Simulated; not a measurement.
Given this structure:

```cif
data_structure
_symmetry_space_group_name_H-M 'I 41/a m d :1'
_symmetry_Int_Tables_number 141
_cell_length_a 5.7151
_cell_length_b 5.7151
_cell_length_c 3.1813
_cell_angle_alpha 90.000
_cell_angle_beta 90.000
_cell_angle_gamma 90.000
_cell_volume 103.91
loop_
_atom_site_label
_atom_site_type_symbol
_atom_site_symmetry_multiplicity
_atom_site_Wyckoff_symbol
_atom_site_fract_x
_atom_site_fract_y
_atom_site_fract_z
_atom_site_occupancy
Sn1 Sn 4 a 0.00000 0.00000 0.00000 1
```

Q: Characterise the structure given above.

A: The element is tin. Space group: I4_1/amd (No. 141). Lattice: body-centred tetragonal. The structure is of the kind named β-tin type. The cell holds four atoms. Sn is coordinated by six Sn at 2.97 to 3.18 Å. The bonds build a three-dimensional framework.

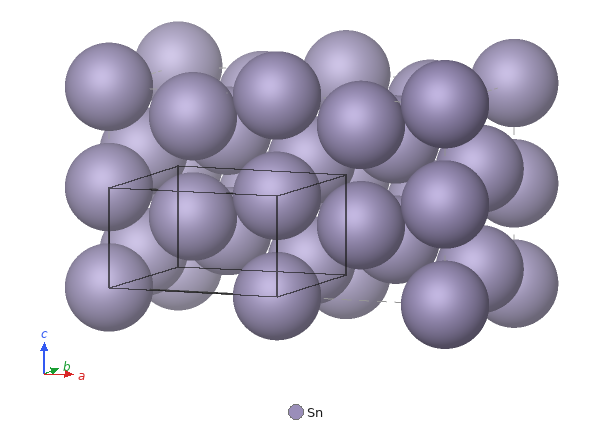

Space-filling representation of a periodic structure, projected slightly off an axis. Shown are 2×1×2 repeats of the conventional unit cell, one of them outlined in solid lines.

Its origin is a structure as deposited in the Crystallography Open Database. The cell was then strained or its atoms displaced on purpose. The program was used for an electronic-structure calculation on it.

Cost: the run behind this (2 atoms in its input) needed 15 s of wall time on one thread of Intel Xeon 6975P-C (Granite Rapids), with a peak memory of 0.73 GiB. Launch command: `dft run input.yaml --threads 1 --pin off --max-ram 3072MiB --backend cpu --events-out ev --progress --plain --runs-dir out`. The host was shared with other jobs. The program was a development build.
